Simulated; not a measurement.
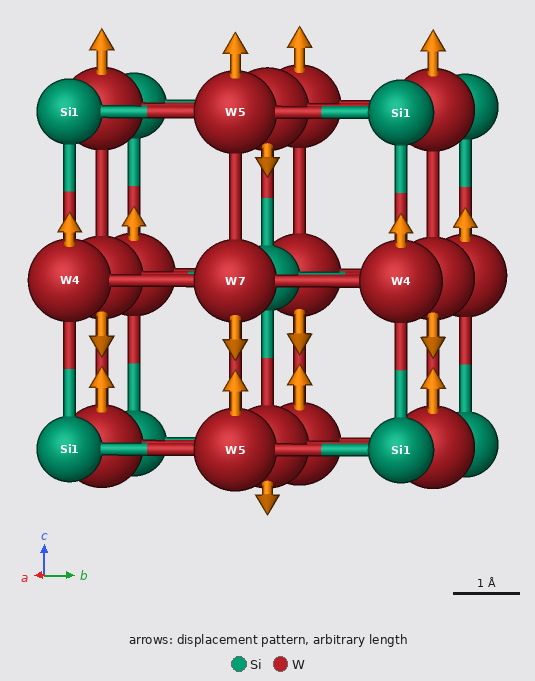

One vibrational mode of a crystal of SiW3 at the zone centre of a doubled cell. The orange arrows are the displacements of the atoms (eigenvector over the root of the mass), of arbitrary overall length and sign. The picture is a ball-and-stick view of the conventional cell, seen from a free direction. Lengths and directions refer to the drawn axes.

The calculation used DFT PBEsol, scalar-relativistic, plane waves, PAW.

Input
```yaml
crystal:
  lattice:
    - [0.0, -5.1543905733, 0.0]
    - [-5.1543905733, 0.0, 0.0]
    - [0.0, 0.0, -5.1543905733]
  atoms:
    - { symbol: Si, position: [0.0, 0.0, 0.0] }
    - { symbol: Si, position: [0.5, 0.5, 0.5] }
    - { symbol: W, position: [0.5, 0.5, 0.0] }
    - { symbol: W, position: [1.0, 1.0, 0.5] }
    - { symbol: W, position: [0.5, 0.0, 0.0] }
    - { symbol: W, position: [0.0, 0.5, 0.5] }
    - { symbol: W, position: [0.5, 0.0, 0.5] }
    - { symbol: W, position: [0.0, 0.5, 0.0] }
basis:
  ecutwfc: 420
kpoints:
  mp_grid: { grid: [10, 10, 10] }
hamiltonian:
  xc: pbesol
scf:
  occupations: { method: gaussian, width: 0.15 }
output:
  eigenvalues: true
phonons:
  method: fd
  supercell: [1, 1, 1]
  amplitude: 0.02
  eigenvectors: true
  dielectric: false
```

Run as
```bash
dft run input.yaml --threads 2 --pin off --max-ram 5120MiB --backend cpu --events-out ev --progress --plain --runs-dir out
```

### What mode is this, and where does it lie in the spectrum?

This is a triply degenerate mode (one member of the set is drawn) at 15.6 meV, level 5 of 7, counted from below (3 lower levels are imaginary, so the structure is unstable) (the three translations aside). The Si atoms hardly move; atoms of one kind move against one another, with no net shift of their sublattice; it stretches short W–W bonds (2.58 Å). It changes sign from one half of the doubled cell to the other: it belongs to the zone boundary, q = (1/2, 1/2, 1/2) in the reciprocal vectors of the undoubled cell.

Cost: the PBEsol phonon run behind this needed 3.7 min (wall time) on 2 threads of Intel Xeon at 2.5 GHz (Skylake/Cascade Lake), with a peak memory of 1.7 GiB. The host was shared, and the program was a development build.
